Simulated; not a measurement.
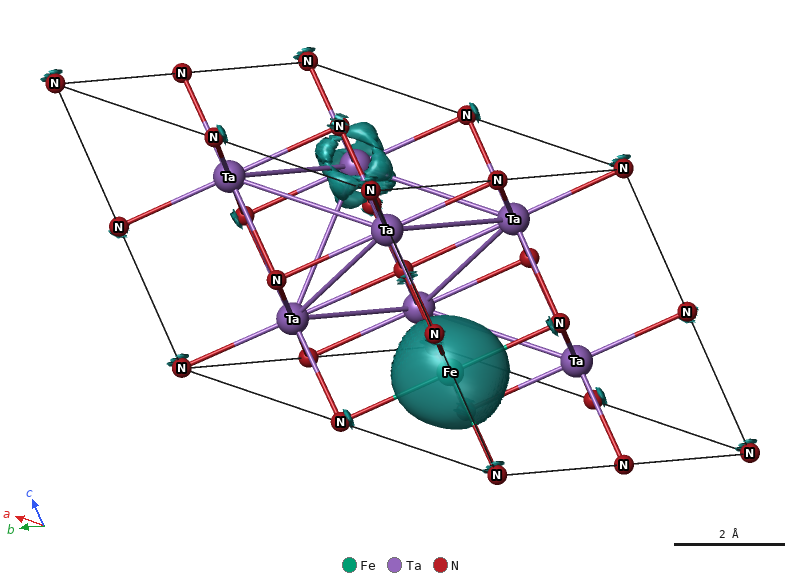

Ta7FeN8 (cell with a defect). Isosurface of the magnetisation density (up minus down) at +0.06 e/Å³ (teal), seen at an oblique angle. Sticks mark near contacts.

Spin-polarised.

These are results of an electronic-structure code, DFT PBE, scalar-relativistic, plane waves, PAW, not measurements.

```
Fe Ta N
1.0
     0.00000    4.41727   -4.41727
     4.41727    4.41727    0.00000
     4.41727    0.00000   -4.41727
Fe Ta N
1 7 8
Cartesian
  4.4173 4.4173 -2.2086
  2.2086 2.2086 -2.2086
  4.4173 6.6259 -4.4173
  2.2086 4.4173 -4.4173
  6.6259 4.4173 -4.4173
  4.4173 2.2086 -4.4173
  6.6259 6.6259 -6.6259
  4.4173 4.4173 -6.6259
  6.6094 4.4173 -2.2086
  4.4173 2.2252 -2.2086
  2.2086 2.2086 -4.4173
  4.4173 4.4173 -4.4007
  4.4173 4.4173 -0.0165
  2.2086 2.2086 0.0000
  4.4173 6.6094 -2.2086
  2.2252 4.4173 -2.2086
```

> Where is the spin, and how is it ordered?

The largest spin moments sit on Fe: +3.0 μB in one cell of 16 atoms, with smaller moments on other sites: Ta (up to +0.20 μB): a single local moment. The cell of the calculation (16 atoms) carries 4.0 μB of net spin moment.

The PBE relaxation behind this (16 atoms in its input) took 10 s of wall time on 4 threads of AMD EPYC 9R45 (Zen 5), with a peak memory of 0.92 GiB. The command was `dft run input.yaml --threads 4 --pin off --max-ram 10240MiB --backend cpu --events-out ev --progress --plain --runs-dir out`. The host was shared, so the time is rough. The program was a development build.
